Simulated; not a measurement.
TiRh: several calculations on one system

### Relaxation

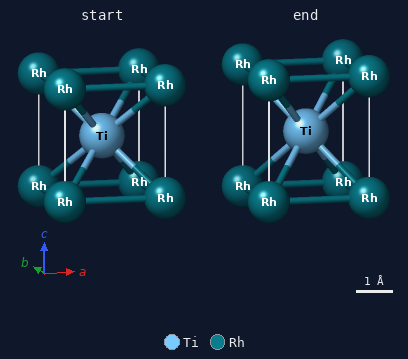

The structure of solid TiRh (set up in P4/mmm) before (left) and after (right) a relaxation, at one scale.

Style: ball-and-stick. Shown: the cell of the calculation, slightly off an axis.

Case: biaxial strain in the a-b plane of -6.0 %; c and atoms relaxed.

These are results of DFT PBEsol, scalar-relativistic, plane waves, PAW, not measurements.

Input
```yaml
crystal:
  lattice:
    - [2.8865702194, 0.0, 0.0]
    - [0.0, 2.8865702194, 0.0]
    - [0.0, 0.0, 3.1813688801]
  atoms:
    - { symbol: Ti, position: [0.5, 0.5, 0.5] }
    - { symbol: Rh, position: [0.0, 0.0, 0.0] }
basis:
  ecutwfc: 420
kpoints:
  mp_grid: { grid: [14, 14, 14] }
hamiltonian:
  xc: pbesol
scf:
  occupations: { method: gaussian, width: 0.1 }
output:
  forces: true
  stress: true
  eigenvalues: true
relax:
  adjacent_minimum: "off"
  f_tol: 0.008
  max_steps: 40
  cell: { stress_tol: 0.05, fix: [a, b, gamma] }
```

Q: What changed between the two?

A: Over 4 accepted moves (6 points after the start) the energy falls by 0.153 eV per cell of the calculation. All forces vanish by symmetry, so only the cell relaxes. Pressure: 21.61 GPa at the start and 1.69 GPa at the end. At 2 points the geometry stayed and the basis and grid were re-selected for the new cell (energy shift of 2.0 meV per cell of the calculation at most each time). The atoms keep their places relative to the cell (all moves are under 0.005 Å). The volume changes by +8.0 %, with a = b unchanged at 2.887 Å, c 3.181 → 3.437 Å (+8.0 %). Near-neighbour distances that change, for instance: Ti1–Ti1 3.181 → 3.437 Å, Ti1–Rh2 2.588 → 2.668 Å. The space group stays P4/mmm (No. 123).

### Relaxation

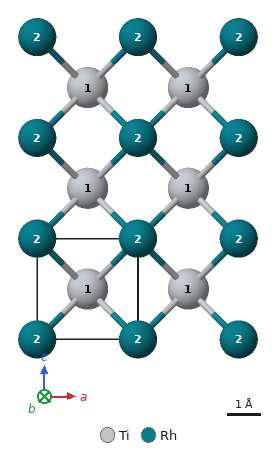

Crystalline TiRh (set up in Pm-3m), before the relaxation. Style: ball-and-stick. Shown: the cell of the calculation, repeated 2 × 1 × 3 with one cell outlined, along the b axis.

Method: DFT PBEsol, scalar-relativistic, plane waves, PAW.

The input:
```yaml
crystal:
  lattice:
    - [3.115202, 0.0, 0.0]
    - [0.0, 3.115202, 0.0]
    - [0.0, 0.0, 3.115202]
  atoms:
    - { symbol: Ti, position: [0.5, 0.5, 0.5] }
    - { symbol: Rh, position: [0.0, 0.0, 0.0] }
basis:
  ecutwfc: 420
kpoints:
  mp_grid: { grid: [14, 14, 14] }
hamiltonian:
  xc: pbesol
scf:
  occupations: { method: gaussian, width: 0.1 }
output:
  forces: true
  stress: true
  eigenvalues: true
relax:
  adjacent_minimum: "off"
  f_tol: 0.005
  max_steps: 80
  cell: { stress_tol: 0.05 }
```

> What does the optimiser find from here?

Over 3 accepted moves (4 points after the start) the energy falls by 16.7 meV per atom. All forces vanish by symmetry, so only the cell relaxes. Pressure: −8.11 GPa at the start and 0.00 GPa at the end. The SCF was repeated once at an unchanged geometry on a basis and grid sized afresh for the cell, which shifted the energy by 0.2 meV per atom at most. No atom moves by more than 0.005 Å relative to the cell. Cell: a = b = c 3.115 → 3.071 Å (−1.4 %). Volume −4.2 %. Near-neighbour distances that change, for instance: Ti1–Ti1 3.115 → 3.071 Å, Ti1–Rh2 2.698 → 2.659 Å. The run took roughly 18 core-seconds on a shared host.

Step by step:

```json
{"step": "0", "E − E(0), meV/atom": "0.00", "pressure, GPa": "-8.11", "volume, Å³/atom": "15.116", "note": ""}
{"step": "1", "E − E(0), meV/atom": "-1.85", "pressure, GPa": "8.97", "volume, Å³/atom": "13.913", "note": ""}
{"step": "2", "E − E(0), meV/atom": "-16.85", "pressure, GPa": "-0.59", "volume, Å³/atom": "14.520", "note": ""}
{"step": "3", "E − E(0), meV/atom": "-16.94", "pressure, GPa": "-0.01", "volume, Å³/atom": "14.479", "note": ""}
{"step": "4", "E − E(0), meV/atom": "-16.74", "pressure, GPa": "0.00", "volume, Å³/atom": "14.479", "note": "same geometry, new basis"}
```

The end point in the same view:

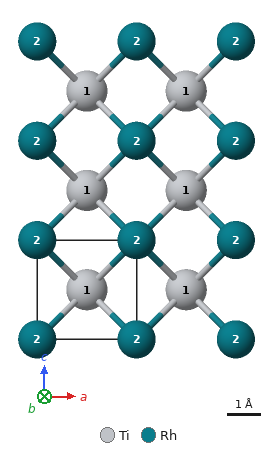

### A change

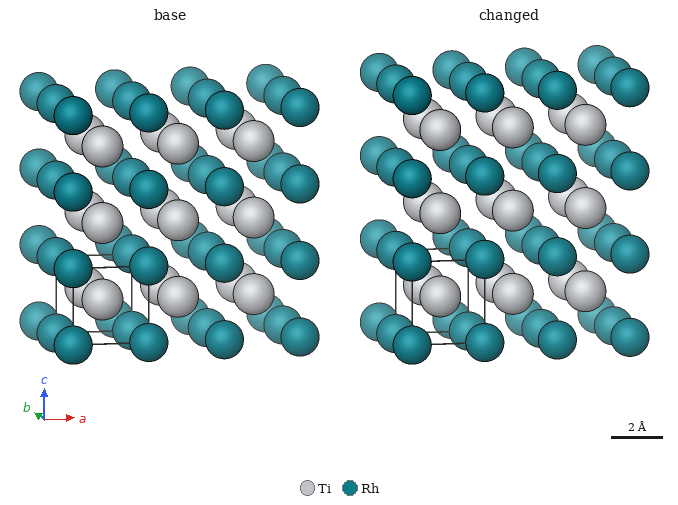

Left: a crystal of TiRh (set up in Pm-3m). Right: the same structure after one change, at the same scale. A spheres-only model of the cell of the calculation, repeated 3 × 2 × 3 with one cell outlined, seen slightly off an axis.

Method: DFT PBEsol, scalar-relativistic, plane waves, PAW. Settings: plane-wave cutoff 420 eV; k-point mesh 14 × 14 × 14; occupations gaussian; smearing width 0.1 eV; no spin polarisation.

What distinguishes the right structure from the left one?

Answer. Biaxial strain in the a–b plane, −4.0 %, is applied. The c axis and the atoms are relaxed.

How do the computed properties respond?

Answer. It lowers the energy by 19.7 meV per atom. The pressure goes from 0.0 to −1.1 GPa. The principal stresses (compression positive) are 0.0 GPa along c and −1.7 GPa across it. The volume changes by +0.2 %, with a = b 3.071 → 2.948 Å (−4.0 %), c 3.071 → 3.340 Å (+8.8 %). The atoms keep their places relative to the cell (all moves are under 0.005 Å). Near-neighbour distances before and after: Ti–Ti 3.071 → 2.948 to 3.340 Å, Rh–Rh 3.071 → 2.948 to 3.340 Å, Rh–Ti 2.659 → 2.671 Å. The space group (tolerance 0.01 Å) goes from Pm-3m (No. 221) to P4/mmm (No. 123).
